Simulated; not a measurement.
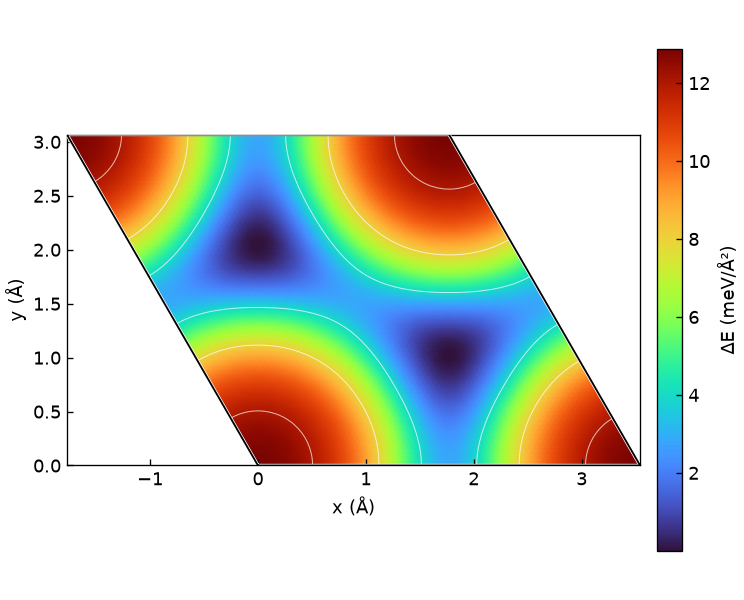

A bilayer of two PtS₂ sheets (1T type), the upper one turned by 180 degrees about the normal (6 atoms in the cell). The upper layer of a bilayer is slid over the lower one; relaxed at each slide: the heights of all atoms; the origin of the map has S4 above S3. Places are given modulo a cell vector. The map is drawn in real space over the plane of the slide. The scan uses a 6 × 6 grid; 7 points were computed and 29 follow by symmetry. Energies: meV/Å², counted from the lowest grid point. Theory: DFT PBE+D3(BJ), scalar-relativistic, plane waves, PAW. Settings: cutoff 420 eV, k-mesh 9×9×1, gaussian smearing 0.05 eV, no spin polarisation.

Drawn: a smooth colour map with a few white contour lines, the outline of one cell of the plane. Between grid points the surface is interpolated.

The lowest grid point is at (2/6, 4/6) of the cell vectors; the map holds 2 wells of about this depth. The highest grid point, (0/6, 0/6) of the cell vectors, lies 12.9 meV/Å² above the lowest. On the interpolated surface the easiest way out of the lowest well to a well of about the same depth near (4/6, 2/6) of the cell vectors passes a barrier of about 2.8 meV/Å². Facing atoms of the upper layer at the lowest point: S above S of a deeper plane, the Pt behind them above S; at the highest: S above S, the Pt behind them above Pt. The relaxed distance between the facing planes is 2.68 Å at the lowest and 3.53 Å at the highest point.

The scan is repeated rigidly (the distance between the facing planes is held at 3.24 Å); all else is set up alike. At a held distance the lowest stacking need not be the one that binds best once the distance relaxes.

What does this change do to the map?

The lowest place stays at (2/6, 4/6) of the cell vectors. The span from the lowest to the highest grid point shrinks from 12.9 to 10.0 meV/Å². The easiest pass out of the lowest well goes from about 2.8 to about 0.8 meV/Å² on the interpolated surfaces. In the new map: facing atoms of the upper layer at the lowest point: S above S of a deeper plane, the Pt behind them above S; at the highest: S above S, the Pt behind them above Pt.

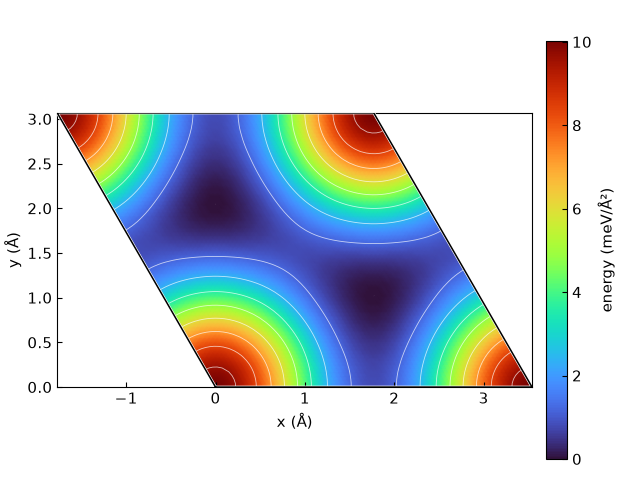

The map after the change, on a colour scale of its own. The picture shows a smooth colour map with a few white contour lines, the outline of one cell of the plane. Between grid points the surface is interpolated.

PAW datasets: the set soft_1.

Time and hardware: of two timed runs behind this (inputs of 6 atoms), the shorter needed 2.1 min of wall time and the longer 14 min, on one thread of Arm Neoverse V2 or Intel Xeon Platinum 8488C (Sapphire Rapids). Launch command: `dft run input.yaml --threads 1 --pin off --max-ram 3072MiB --backend cpu --events-out ev --progress --plain --runs-dir out`. The hosts were shared, so the times are rough. The program was a development build.
